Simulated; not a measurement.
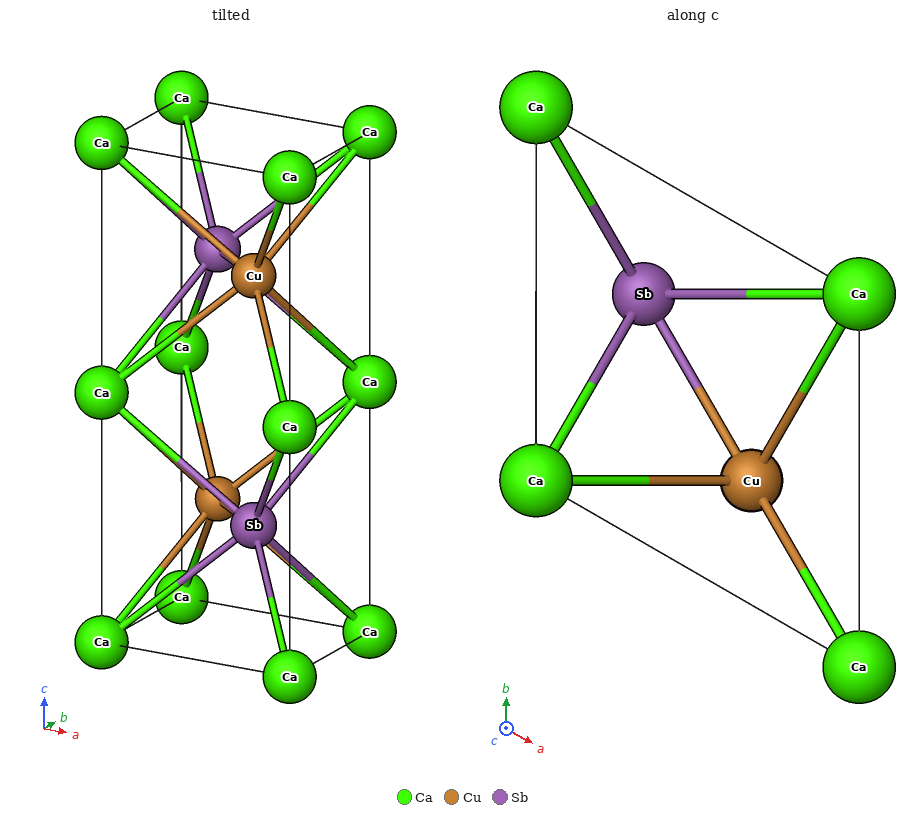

This ball-and-stick model is shown slightly off an axis and along the c axis. The edges of the conventional unit cell are marked. Cell: a = 4.47 Å, b = 4.47 Å, c = 8.23 Å, α = 90.00°, β = 90.00°, γ = 120.00°.

Origin of the cell: a structure as deposited in the Crystallography Open Database. Earlier steps of the study may have refined or changed the cell and positions. It was the input of a calculation with the program.

In words:

Answer. The stoichiometry is CaCuSb. Space group P6_3/mmc (No. 194), lattice primitive hexagonal. In terms of structure types, this is ZrBeSi type. With Z = 2, the cell contains 2 Ca, 2 Cu, 2 Sb. Around each Ca lie six Cu and six Sb (about 3.3 Å to Cu, 3.3 Å to Sb). Every Cu atom has six Ca and three Sb (about 3.3 Å to Ca, 2.6 Å to Sb) as neighbours. About every Sb there are six Ca and three Cu (about 3.3 Å to Ca, 2.6 Å to Cu). With all bonds counted the structure is a three-dimensional framework. Leaving out the bonds to Ca, what remains is CuSb layers parallel to (001).

Theory: DFT LDA, scalar-relativistic, plane waves, PAW. Numerical settings: an energy cutoff of 420 eV, Brillouin-zone sampling on a 9×9×6 mesh, Gaussian smearing of 0.1 eV, no spin polarisation.

What is the electronic character?

Answer. No gap: in this calculation bands cross the Fermi level.

What are the atomic charges by Bader's partition?

Answer. Ca +1.33 e; Cu -0.35 e; Sb -0.98 e.

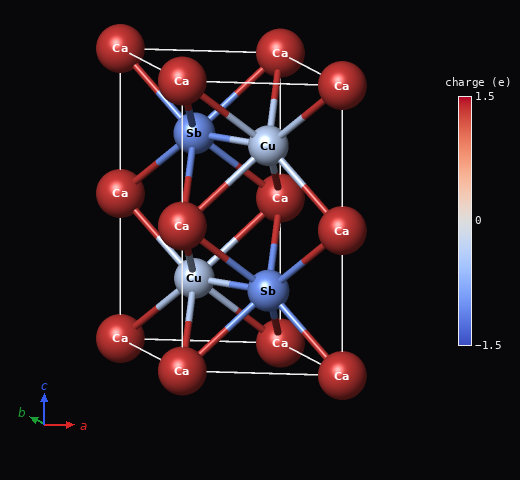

The atoms coloured by those charges. The run's cell of 6 atoms is drawn.

Does the calculation find this structure at rest?

Answer. No. All forces vanish to within 0.01 eV/Å. The pressure is -5.2 GPa, so the cell would contract.

Cost: the LDA single point behind this (6 atoms in its input) took 2.5 min of wall time on one thread of Arm Neoverse V2. The command was `dft run input.yaml --threads 1 --pin off --max-ram 2560MiB --backend cpu --events-out ev --progress --plain --runs-dir out`. The host was shared with other jobs. The program was a development build.
